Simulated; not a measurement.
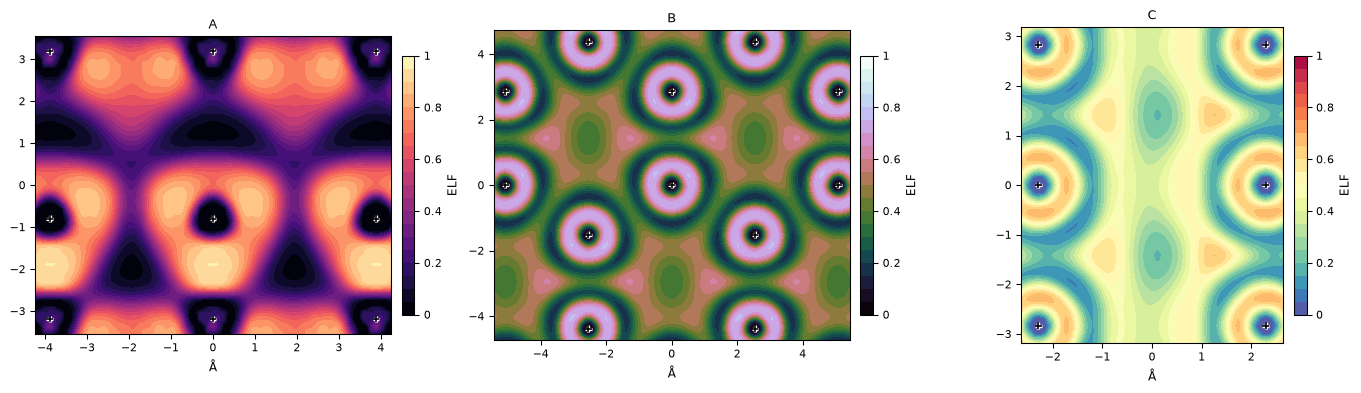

The ELF of 3 systems, each on a plane through atoms (crosses mark nuclei in the plane).

These are results of DFT PBE, scalar-relativistic, plane waves, PAW, not measurements.

System 1: Ti, the (001) plane of the standardised cell. Space group P1; a structure from a database of computed crystals, not necessarily the ambient phase; changed on purpose from its base cell (atom 1 moved 0.30 A); not relaxed (largest force 1.4 eV/Å); computed pressure about 2 GPa in this cell; computed without spin polarisation.

```
Ti
1.0
     4.57954    0.00000    0.00000
     0.00000    0.00000   -2.83217
    -2.28977    3.96599    0.00000
Ti
3
Cartesian
  -2.0901 3.9543 -1.4161
  -0.0998 2.6498 -0.0062
  2.1900 1.3278 -0.0062
```

System 2: Ta$_{2}$Si, the (11̄0) plane of the conventional cell. Space group I4/mcm; a cell that goes back to a database of computed crystals (as listed there, or changed since), not necessarily the ambient phase.

```xyz
12
Lattice="6.1927 0.0000 0.0000 0.0000 6.1927 0.0000 0.0000 0.0000 5.0825" Properties=species:S:1:pos:R:3 pbc="T T T"
Ta    2.0849    1.0114    2.5413
Ta    5.1813    4.1077    0.0000
Ta    2.0849    5.1813    0.0000
Ta    5.1813    2.0849    2.5413
Ta    1.0114    2.0849    0.0000
Ta    4.1077    5.1813    2.5413
Ta    4.1077    1.0114    0.0000
Ta    1.0114    4.1077    2.5413
Si    0.0000    0.0000    1.2706
Si    3.0963    3.0963    3.8119
Si    0.0000    0.0000    3.8119
Si    3.0963    3.0963    1.2706
```

System 3: AlP, the (010) plane of the conventional cell. Space group P6₃mc; a cell that goes back to a database of computed crystals (as listed there, or changed since), not necessarily the ambient phase.

```
Al P
1.0
     3.88762    0.00000    0.00000
    -1.94381    3.36678    0.00000
     0.00000    0.00000    6.38084
Al P
2 2
Direct
  0.33333 0.66667 0.00005
  0.66667 0.33333 0.50005
  0.33333 0.66667 0.37495
  0.66667 0.33333 0.87495
```

Q: Match each panel to its system.

A: Panel A is system 3, AlP: the plane holds Al and P. Al–P (2.39 Å): the ELF peaks at about 0.95 between the atoms (localised, covalent bonding). Panel B is system 2, Ta$_{2}$Si: the plane holds Ta. Ta–Ta (2.86 Å): the ELF is about 0.35 at the midpoint. Panel C is system 1, Ti: the plane holds Ti. Ti–Ti (2.83 Å): the ELF is about 0.20 at the midpoint; no localised pair shows between them.

Wall-clock times: PBE cell relaxation (2 runs, 4 to 6 atoms), 10 to 77 s each on 2 threads of Arm Neoverse V1; PBE single point (3 atoms), 2.1 min on one thread of AMD EPYC 7R43 (Zen 3). Launch command of the longest: `dft run input.yaml --threads 1 --pin off --max-ram 2560MiB --backend cpu --events-out ev --progress --plain --runs-dir out`. This isn't a like-for-like benchmark. The hosts were shared with other jobs. The program was a development build.
